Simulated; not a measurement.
# Nudged elastic band of Al4Ga4P8O (part 3 of 3)

The same run, continued: Al4Ga4P8O (defect cell, 17 atoms in the cell); DFT PBE, scalar-relativistic, plane waves, PAW, no spin polarisation; cutoff 420 eV, 3×3×3 k-mesh, Gaussian smearing of 0.02 eV. The structure derives from a Materials Project entry. It belongs to a series of runs on one base structure; here: climbing-image band for the jump of O by 1.05 A.

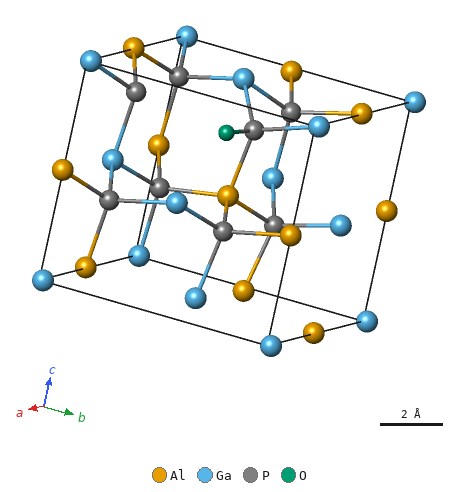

*The starting structure (ball-and-stick view of the cell of the calculation, seen slightly off an axis).*

## Output, continued
```
  k-point 2: bands = ["-14.4551", "-8.4299", "-8.4076", "-8.3884", "-8.3642", "-8.3592", "-8.3400", "-8.2881", "-8.2857", "-8.2798", "-8.2760", "-8.2671", "-8.2559", "-8.2379", "-8.2357", "-8.2246", "-8.2064", "-8.1627", "-8.1623", "-8.1575", "-8.1551", "-5.4613", "-4.6993", "-4.1906", "-3.8808", "-3.8630", "-3.6558", "-3.5299", "-3.4268", "-1.4392", "-0.6105", "-0.0469", "0.2395", "0.3767", "0.7558", "1.0554", "1.5334", "2.1455", "2.1931", "3.0697", "3.1591", "3.4101", "3.7255", "3.7729", "3.8556", "3.9668", "4.1612", "4.2090", "4.6148", "4.6395", "4.9148", "5.1647", "5.4641", "5.5089", "6.2855", "7.5502", "8.0305", "8.2112", "8.4790", "8.4928", "8.8742", "9.4074", "9.5252", "9.5957", "9.9209", "10.0821", "10.2267", "10.6263", "10.7108", "10.8626", "10.8806", "11.1260"]
  k-point 13: bands = ["-14.4549", "-8.4397", "-8.4102", "-8.3796", "-8.3644", "-8.3584", "-8.3369", "-8.2923", "-8.2891", "-8.2758", "-8.2745", "-8.2724", "-8.2580", "-8.2385", "-8.2351", "-8.2200", "-8.2021", "-8.1654", "-8.1648", "-8.1543", "-8.1518", "-5.4529", "-4.4153", "-4.3056", "-4.1846", "-4.1093", "-3.7259", "-3.2774", "-3.2319", "-1.4664", "-0.4617", "-0.4478", "0.3157", "0.8184", "0.9336", "1.3065", "1.3286", "2.2195", "2.3964", "3.0745", "3.1442", "3.1667", "3.2783", "3.6184", "3.6501", "3.7366", "3.9912", "4.2848", "4.3265", "4.9268", "5.0320", "5.0441", "5.0705", "5.6970", "6.3891", "7.0059", "8.0974", "8.8234", "9.0590", "9.0791", "9.2361", "9.4845", "9.5477", "9.5969", "9.8503", "9.9864", "10.4471", "10.7575", "10.9563", "11.0472", "11.1211", "11.4530"]
this run last wrote the band of iteration 9 to [file]
--- NEB band (5 images, 9 band iterations, 225 SCF iterations) ---
  forward barrier  = 0.641265 eV
  backward barrier = 0.641265 eV
  lagrangian_above_aufbau_ev (what the smearing adds, to first order; not taken off the barriers): saddle image -0.000000 eV, end points -0.000000 and -0.000000 eV
  climbing image's point = of an order that was not read
  energies are F+E_penalty+E_count in eV, relative to image 0
  image     s (Å)  Δ vs image 0  max|band force component| (eV/Å)
      0    0.0000      0.000000                                 —
      1    0.8563      0.021226                          3.762e-2
  *   2    1.7126      0.641265                          1.237e-2
      3    2.5690      0.021220                          3.762e-2
      4    3.4254     -0.000000                                 —
  climbing-image geometry (image 2):
  cell:  # Å, volume = 334.0683 Å³
    - [3.896075142, -3.896075142, 5.5019999428]
    - [-3.896075142, -3.896075142, -5.5019999428]
    - [3.896075142, 3.896075142, -5.5019999428]
  atoms:
    - { symbol: Al, position: [0.514895387436676, 0.006239154581168915, 0.0040244731488762175] }
    - { symbol: Al, position: [0.0022146734880830465, 0.0062391488877967805, 0.4913437392888761] }
    - { symbol: Al, position: [-0.003498629566885292, 0.5005213332305445, -0.019637319617989507] }
    - { symbol: Al, position: [0.5201586396607987, 0.5005214836562308, 0.5040200358209822] }
    - { symbol: Ga, position: [0.4923616657535396, 0.4965776794862246, 0.004215944381871786] }
    - { symbol: Ga, position: [0.015390099651388038, 0.5109775669659877, 0.49558742161275254] }
    - { symbol: Ga, position: [0.02500045748090615, 0.02891452263824218, 0.003914064788561081] }
    - { symbol: Ga, position: [0.5016404961286205, -0.00285674647756647, 0.4955027257415667] }
    - { symbol: P, position: [0.7585598540845524, 0.13463322538307881, 0.3760733633010567] }
    - { symbol: P, position: [0.2587769653998304, 0.1262097461429361, 0.8674327584992574] }
    - { symbol: P, position: [0.2584849697317502, 0.6221792647352933, 0.36369418834885076] }
    - { symbol: P, position: [0.7585654942952198, 0.6646606748517332, 0.9060954626557685] }
    - { symbol: P, position: [0.7558189733630248, 0.12978418221625931, 0.8727526658522365] }
    - { symbol: P, position: [0.2570315697150483, 0.1297842773460803, 0.3739652136963212] }
    - { symbol: P, position: [0.2597011601241422, 0.6340419325767539, 0.8728272862121228] }
    - { symbol: P, position: [0.7612145534558712, 0.6340418958541926, 0.37434070623875276] }
    - { symbol: O, position: [0.7577563748474345, 0.5056977269250431, 0.7479416338801363] }
```

## The last band as extended XYZ (Å, eV, eV/Å)
```
17
Lattice="3.8961 -3.8961 5.5020 -3.8961 -3.8961 -5.5020 3.8961 3.8961 -5.5020" Properties=species:S:1:pos:R:3:forces:R:3 image=0 energy=-23902.48206
Al    1.9839   -1.9375    2.7929    0.0002   0.0002  -0.0003
Al    1.9652    1.9640   -2.7457   -0.0006  -0.0004   0.0002
Al   -1.7899   -2.1338   -2.4394   -0.0032  -0.0011  -0.0008
Al    1.7180   -1.9535   -2.8037    0.0015   0.0002  -0.0001
Ga    0.1915   -3.8916    0.1717   -0.0007   0.0004  -0.0002
Ga    0.0210   -0.0074   -5.4863    0.0002   0.0009  -0.0008
Ga   -0.0742   -0.0155   -0.1223    0.0004  -0.0003   0.0006
Ga    3.8403   -0.0546   -0.0125    0.0003   0.0002   0.0000
P     3.9075   -1.9639    1.3990   -0.0002   0.0010   0.0005
P     3.9392    2.0284   -4.0851    0.0003   0.0005  -0.0012
P    -0.2003   -1.9918   -4.1511   -0.0010  -0.0010   0.0001
P     3.5689   -2.0184   -4.2539   -0.0011   0.0014   0.0014
P     5.7675   -0.0417   -1.4243    0.0000  -0.0015  -0.0001
P     1.9126   -0.0204   -1.4329   -0.0003  -0.0007  -0.0009
P     2.1177   -0.1794   -6.6175   -0.0005   0.0004  -0.0009
P     1.9817   -3.8715   -1.3847    0.0011   0.0001   0.0009
O     4.4217   -2.5665   -2.9921    0.0039  -0.0002   0.0018
17
Lattice="3.8961 -3.8961 5.5020 -3.8961 -3.8961 -5.5020 3.8961 3.8961 -5.5020" Properties=species:S:1:pos:R:3:forces:R:3 image=1 energy=-23902.46083
Al    2.0068   -2.0187    2.7803    0.0123  -0.0161   0.0068
Al    1.9604    1.8734   -2.7593   -0.0049  -0.0074   0.0103
Al   -1.8301   -1.9988   -2.4399    0.0291   0.0027   0.0244
Al    1.7148   -2.0183   -2.8144   -0.0784  -0.0017  -0.0306
Ga    0.0690   -3.9618    0.0012   -0.0195   0.0101   0.0130
Ga   -0.0142   -0.0550   -5.5159   -0.0077   0.0111  -0.0144
Ga    0.0911   -0.0922    0.0386    0.0141   0.0029  -0.0115
Ga    3.8879   -0.0802   -0.0121   -0.0124  -0.0120  -0.0089
P     3.9151   -2.0173    1.3723    0.0083   0.0048  -0.0001
P     3.9505    1.8601   -4.0781   -0.0002  -0.0168  -0.0219
P    -0.2370   -2.0136   -4.1531   -0.0037  -0.0039   0.0072
P     3.5454   -2.0194   -4.2761   -0.0508   0.0014  -0.0054
P     5.9249    0.0134   -1.2569    0.0246   0.0141   0.0193
P     1.9570   -0.0949   -1.4233   -0.0050   0.0066  -0.0002
P     2.0045   -0.1317   -6.7924    0.0181  -0.0038   0.0184
P     1.9542   -3.9463   -1.4312    0.0185   0.0024  -0.0193
O     4.2684   -1.9538   -2.8277    0.0574   0.0057   0.0127
17
Lattice="3.8961 -3.8961 5.5020 -3.8961 -3.8961 -5.5020 3.8961 3.8961 -5.5020" Properties=species:S:1:pos:R:3:forces:R:3 image=2 energy=-23901.84079
Al    1.9974   -2.0147    2.7765    0.0025   0.0004  -0.0003
Al    1.8986    1.8814   -2.7255   -0.0025   0.0004  -0.0003
Al   -2.0402   -2.0129   -2.6651   -0.0026  -0.0007  -0.0037
Al    2.0402   -2.0129   -2.6651    0.0026  -0.0007  -0.0037
Ga    0.0000   -3.8366   -0.0464    0.0000   0.0087  -0.0042
Ga    0.0000   -0.1199   -5.4534    0.0000  -0.0057   0.0018
Ga    0.0000   -0.1948   -0.0431    0.0000  -0.0062  -0.0045
Ga    3.8961   -0.0128    0.0495    0.0000   0.0052   0.0013
P     3.8961   -2.0147    1.3637    0.0000   0.0010   0.0039
P     3.8961    1.8796   -4.0432    0.0000  -0.0025  -0.0059
P     0.0000   -2.0142   -4.0021    0.0000   0.0030  -0.0023
P     3.8961   -2.0148   -4.4687    0.0000   0.0033   0.0005
P     5.8394   -0.0501   -1.3574    0.0042  -0.0025   0.0015
P     1.9528   -0.0501   -1.3574   -0.0042  -0.0025   0.0015
P     1.9421   -0.0815   -6.8619    0.0038   0.0023   0.0010
P     1.9539   -3.9776   -1.3599   -0.0038   0.0023   0.0010
O     3.8961   -2.0085   -2.7283    0.0000  -0.0058   0.0124
17
Lattice="3.8961 -3.8961 5.5020 -3.8961 -3.8961 -5.5020 3.8961 3.8961 -5.5020" Properties=species:S:1:pos:R:3:forces:R:3 image=3 energy=-23902.46084
Al    1.9357   -2.0227    2.7427    0.0049  -0.0074   0.0103
Al    1.8893    1.8774   -2.7217   -0.0123  -0.0161   0.0069
Al   -1.7148   -2.0183   -2.8144    0.0784  -0.0017  -0.0305
Al    1.8301   -1.9988   -2.4399   -0.0291   0.0027   0.0244
Ga   -0.0690   -3.9619    0.0012    0.0195   0.0101   0.0130
Ga    0.0143   -0.0549   -5.5159    0.0076   0.0111  -0.0144
Ga   -0.0911   -0.0922    0.0386   -0.0141   0.0029  -0.0115
Ga    3.9042   -0.0802   -0.0121    0.0124  -0.0120  -0.0089
P     3.8771   -2.0173    1.3723   -0.0083   0.0048  -0.0001
P     3.8416    1.8600   -4.0781    0.0002  -0.0168  -0.0220
P     0.2371   -2.0136   -4.1532    0.0037  -0.0039   0.0073
P     4.2467   -2.0194   -4.2761    0.0508   0.0014  -0.0054
P     5.8352   -0.0949   -1.4233    0.0050   0.0066  -0.0002
P     1.8672    0.0134   -1.2569   -0.0246   0.0141   0.0193
P     1.9418   -0.0502   -6.9332   -0.0185   0.0023  -0.0193
P     1.8916   -4.0278   -1.2904   -0.0181  -0.0038   0.0184
O     3.5238   -1.9537   -2.8277   -0.0574   0.0057   0.0128
17
Lattice="3.8961 -3.8961 5.5020 -3.8961 -3.8961 -5.5020 3.8961 3.8961 -5.5020" Properties=species:S:1:pos:R:3:forces:R:3 image=4 energy=-23902.48206
Al    1.9308   -1.9321    2.7563    0.0006  -0.0004   0.0002
Al    1.9122    1.9586   -2.7091   -0.0002   0.0002  -0.0003
Al   -1.7180   -1.9535   -2.8037   -0.0015   0.0002  -0.0001
Al    1.7899   -2.1338   -2.4394    0.0032  -0.0011  -0.0008
Ga   -0.1915   -3.8916    0.1717    0.0007   0.0004  -0.0002
Ga   -0.0210   -0.0074   -5.4863   -0.0002   0.0009  -0.0008
Ga    0.0742   -0.0155   -0.1223   -0.0004  -0.0003   0.0006
Ga    3.9519   -0.0546   -0.0125   -0.0003   0.0002   0.0000
P     3.8846   -1.9639    1.3990    0.0002   0.0010   0.0005
P     3.8529    2.0284   -4.0851   -0.0003   0.0005  -0.0012
P     0.2003   -1.9918   -4.1511    0.0010  -0.0010   0.0001
P     4.2233   -2.0184   -4.2539    0.0011   0.0014   0.0014
P     5.8796   -0.0204   -1.4329    0.0003  -0.0007  -0.0009
P     2.0247   -0.0417   -1.4243    0.0000  -0.0015  -0.0001
P     1.9144    0.0246   -6.8867   -0.0011   0.0001   0.0009
P     1.7784   -4.0755   -1.1155    0.0005   0.0004  -0.0009
O     3.3705   -2.5665   -2.9921   -0.0039  -0.0002   0.0018
```

This output came from the following input.

## Input file
```yaml
crystal:
  lattice:
    - [3.896075142, -3.896075142, 5.5019999428]
    - [-3.896075142, -3.896075142, -5.5019999428]
    - [3.896075142, 3.896075142, -5.5019999428]
  atoms:
    - { symbol: Al, position: [0.503248788, -0.0051601109, 0.0007898247] }
    - { symbol: Al, position: [0.0001588601, -0.0025258454, 0.5017291552] }
    - { symbol: Al, position: [0.0441355299, 0.4955204465, -0.0080242867] }
    - { symbol: Al, position: [0.471183178, 0.5054932421, 0.4752764508] }
    - { symbol: Ga, position: [0.5240029601, 0.4838221827, 0.0089701331] }
    - { symbol: Ga, position: [0.0036453234, 0.4995247431, 0.5012693328] }
    - { symbol: Ga, position: [-0.0075388634, 0.0131059045, 0.0015921975] }
    - { symbol: Ga, position: [0.4998411399, 0.0081412149, 0.4939778855] }
    - { symbol: P, position: [0.7534999815, 0.1248969797, 0.3743380089] }
    - { symbol: P, position: [0.2452310403, 0.1109264303, 0.8767740291] }
    - { symbol: P, position: [0.2299148612, 0.6328481052, 0.3515337713] }
    - { symbol: P, position: [0.7170382076, 0.6456049791, 0.8445887178] }
    - { symbol: P, position: [0.7455122319, 0.1347843664, 0.8695983355] }
    - { symbol: P, position: [0.2480632413, 0.1328263709, 0.3756619911] }
    - { symbol: P, position: [0.2947943194, 0.6243960073, 0.8731395188] }
    - { symbol: P, position: [0.7511703067, 0.6226839041, 0.3801578029] }
    - { symbol: O, position: [0.8968175805, 0.6012781485, 0.8393674769] }
basis:
  ecutwfc: 420
  xc_grid: 2
kpoints:
  mp_grid: { grid: [3, 3, 3], shift: [0.0, 0.0, 0.0] }
hamiltonian:
  xc: pbe
scf:
  occupations: { method: gaussian, width: 0.02 }
output:
  forces: true
neb:
  images: 3
  f_tol: 0.05
  max_iterations: 70
  order_check: false
  final_atoms:
    - { symbol: Al, position: [0.4957449994, -0.0025258454, -0.0026847055] }
    - { symbol: Al, position: [-0.0059499356, -0.0051601109, 0.491591101] }
    - { symbol: Al, position: [0.0302167912, 0.5054932421, 0.034310064] }
    - { symbol: Al, position: [0.5035447332, 0.4955204465, 0.4513849166] }
    - { symbol: Ga, position: [0.4748520496, 0.4838221827, -0.0401807774] }
    - { symbol: Ga, position: [-0.0017445896, 0.4995247431, 0.4958794197] }
    - { symbol: Ga, position: [0.011513707, 0.0131059045, 0.0206447679] }
    - { symbol: Ga, position: [0.5141633294, 0.0081412149, 0.508300075] }
    - { symbol: P, position: [0.7505589708, 0.1248969797, 0.3713969982] }
    - { symbol: P, position: [0.2341524011, 0.1109264303, 0.86569539] }
    - { symbol: P, position: [0.2813143339, 0.6328481052, 0.4029332441] }
    - { symbol: P, position: [0.8010162613, 0.6456049791, 0.9285667715] }
    - { symbol: P, position: [0.7571643798, 0.1328263709, 0.8847631297] }
    - { symbol: P, position: [0.2651860309, 0.1347843664, 0.3892721345] }
    - { symbol: P, position: [0.2425261012, 0.6226839041, 0.8715135974] }
    - { symbol: P, position: [0.7512564885, 0.6243960073, 0.3296016878] }
    - { symbol: O, position: [0.7619106716, 0.6012781485, 0.704460568] }
```

Command:
```bash
dft run input.yaml --threads 4 --pin off --max-ram 8192MiB --backend cpu --events-out ev --progress --plain --runs-dir out
```

## Results in brief

| quantity | value |
| --- | --- |
| outcome | converged |
| highest image above the start | 0.641 eV |
| highest image above the end | 0.641 eV |
| electrons treated | 110 |
| hardware | 4 threads of AMD EPYC (Zen 3), 16 GiB of memory available, shared host |
| wall time | 7.3 min (CPU time 22 min) |
| peak memory | 2 GiB |

## Remarks

The order of the saddle point was not checked.
